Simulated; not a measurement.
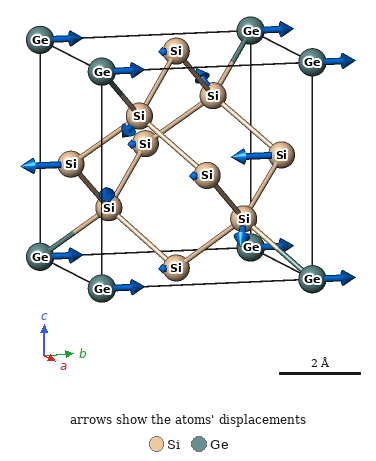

The lowest optical mode of solid Si$_{7}$Ge, space group P-43m (No. 215), at the zone centre. Displacements are drawn as blue arrows; their common scale and sign are arbitrary. Style: ball-and-stick. Shown: the cell of the calculation, slightly off an axis.

Method: DFT r2SCAN, scalar-relativistic, plane waves, PAW. (plane-wave cutoff 500 eV; k-point mesh 6 × 6 × 6; occupations gaussian; smearing width 0.05 eV; no spin polarisation)

Frequencies are those without the non-analytic (LO–TO) term.

> Is this crystal at a minimum with respect to the drawn distortion?

Yes: this softest mode has a real frequency, and so have all others here. That speaks for this wave vector alone: the rest of the zone wasn't checked in this run. This is the T₂ mode (triply degenerate; one member of the set is drawn) at 129 cm⁻¹, the lowest optical level, infrared- and Raman-active by symmetry. It mainly bends the Si–Si, Ge–Si bonds; the kinetic energy is shared as Si 61 %, Ge 39 %.

Time and hardware: a run of the r2SCAN phonon calculation behind this took 59 s of wall time on 2 threads of virtual AMD Turin (Zen 5), with a peak memory of 1.2 GiB. The host was shared, and the program was a development build.
